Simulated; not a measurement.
The calculation's input:

```
crystal:
  lattice:
    - [0.0, -3.47151536, 0.0]
    - [-7.3803138509, 1.73575768, 0.0]
    - [2.7580715701, 0.0, -8.9038541931]
  atoms:
    - { symbol: Ge, position: [0.91589077, 0.83178154, 0.69929336] }
    - { symbol: Ge, position: [0.08410923, 0.16821846, 0.30070664] }
    - { symbol: Pd, position: [0.60997481, 0.21994962, 0.97085419] }
    - { symbol: Pd, position: [0.39002519, 0.78005038, 0.02914581] }
    - { symbol: S, position: [0.37246194, 0.74492388, 0.54363193] }
    - { symbol: S, position: [0.62753806, 0.25507612, 0.45636807] }
    - { symbol: S, position: [0.82891784, 0.65783568, 0.85952358] }
    - { symbol: S, position: [0.17108216, 0.34216432, 0.14047642] }
    - { symbol: S, position: [0.0738556, 0.1477112, 0.79497942] }
    - { symbol: S, position: [0.9261444, 0.8522888, 0.20502058] }
basis:
  ecutwfc: 500
  fft_grid_basis: typed
kpoints:
  mp_grid: { grid: [8, 8, 4] }
hamiltonian:
  xc: r2scan
  pseudopotentials: { kind: paw }
scf:
  occupations: { method: gaussian, width: 0.05 }
  n_extra_bands: 10
output:
  forces: true
  stress: false
  eigenvalues: true
  bader: false
  write_density: false
  volumetric_format: npy
  band_densities:
    - { e_range: [-1.36, -0.75] }
    - { e_range: [0.75, 1.36] }
    - { e_range: [-6.75, -4.74] }
    - { e_range: [-4.74, -2.75] }
    - { e_range: [-6.76, -0.73] }
    - { e_range: [-9.59, -7.53] }
    - { e_range: [-15.8, -13.34] }
  dos:
    e_range: [-30, 8]
    de: 0.02
    method: { smearing: { sigma: 0.03, scheme: gaussian } }
    projected: { site_lists: { Ge: [Ge], Pd: [Pd], S: [S] } }
checkpoint:
  read: start.run
  write: ck
  compress: false
  write_wavefunctions: false
  write_every: 100000
```

Command:

```sh
dft run input.yaml --threads 2 --pin off --max-ram 4096MiB --backend cpu --events-out ev --progress --plain --runs-dir out
```

The picture shows the conventional cell (a = 14.76 Å, b = 3.47 Å, c = 9.32 Å, α = 90.00°, β = 107.21°, γ = 90.00°).

Space group C2/m. The cell comes from a database of computed structures, not from a measurement.

These are results of DFT r2SCAN, scalar-relativistic, plane waves, PAW, not measurements.

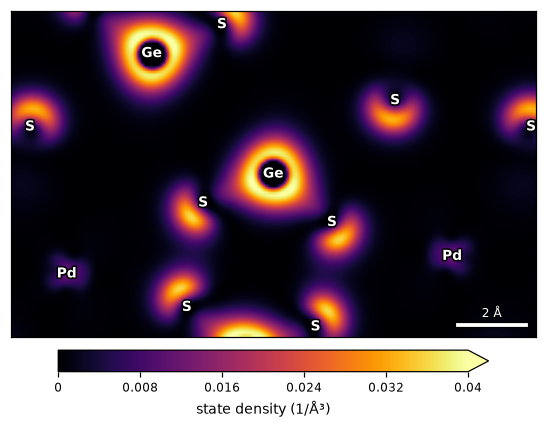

GePdS3. Density of the Kohn–Sham states from −8.8 to −6.8 eV about the valence-band maximum (a separate group of bands), scaled to one electron a cell: a map on the (010) plane of the conventional cell.

Core electrons are frozen (PAW), so the fields are smoothed inside the atomic spheres.

> What is the character of these states?

Projected on a minimal set of atomic orbitals (Löwdin), they are S 3p (40 %), Ge 4s (35 %) and S 3s (20 %). In space (atomic cells sized by Bader volumes) the density divides as S about 65 %, Ge about 30 % and Pd little. The group holds 4 electrons when full, in the cell of the calculation (10 atoms).

Of two timed runs behind this (inputs of 10 atoms), the shorter needed 2 min of wall time and the longer 4 min, on 2 threads of Arm Neoverse N1. The hosts were shared, so the times are rough. The program was a development build.
